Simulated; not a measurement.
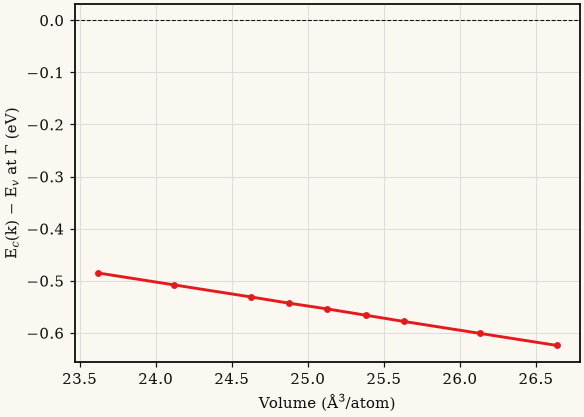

Lowest conduction level at Γ, counted from the valence-band top at Γ. A negative value at Γ means that the s-like level, then filled, lies under the p-like triplet: the bands are inverted and there is no gap.

System: zincblende HgS, space group F-43m, 2 atoms in the primitive cell. The cell is scaled uniformly. PBEsol, all-electron LAPW, no spin polarisation, no spin-orbit coupling, 8×8×8 k mesh, Fermi-Dirac smearing of 0.02 eV.

### How does this level move from 23.62 Å³/atom to 26.64 Å³/atom?

Γ falls by 0.14 eV.

### What is the deformation potential dE/d ln V?

A straight line against ln V has a slope of −1.2 eV at Γ.

The values:
| volume | Γ (eV) | pressure (GPa) |
| --- | --- | --- |
| 23.62 Å³/atom | −0.48 | 5.1 |
| 24.12 Å³/atom | −0.51 | 3.4 |
| 24.63 Å³/atom | −0.53 | 1.9 |
| 24.88 Å³/atom | −0.54 | 1.2 |
| 25.13 Å³/atom | −0.55 | 0.6 |
| 25.38 Å³/atom | −0.57 | 0.0 |
| 25.63 Å³/atom | −0.58 | −0.6 |
| 26.13 Å³/atom | −0.60 | −1.7 |
| 26.64 Å³/atom | −0.62 | −2.6 |

Spin-orbit coupling is left out, which matters for Hg. The usual form of HgS is cinnabar. Whether the bands of zincblende HgS are inverted is disputed; GW and measurements point to a positive gap.

Cost: 9 timed runs behind this (inputs of 2 atoms) needed 14 to 41 s of wall time each (median 22 s), on one thread of Arm Neoverse V2 or Intel Xeon Platinum 8488C (Sapphire Rapids). Launch command: `dft run input.yaml --threads 1 --pin off --max-ram 3072MiB --backend cpu --events-out ev --progress --plain --runs-dir out`. The hosts were shared, and the program was a development build.
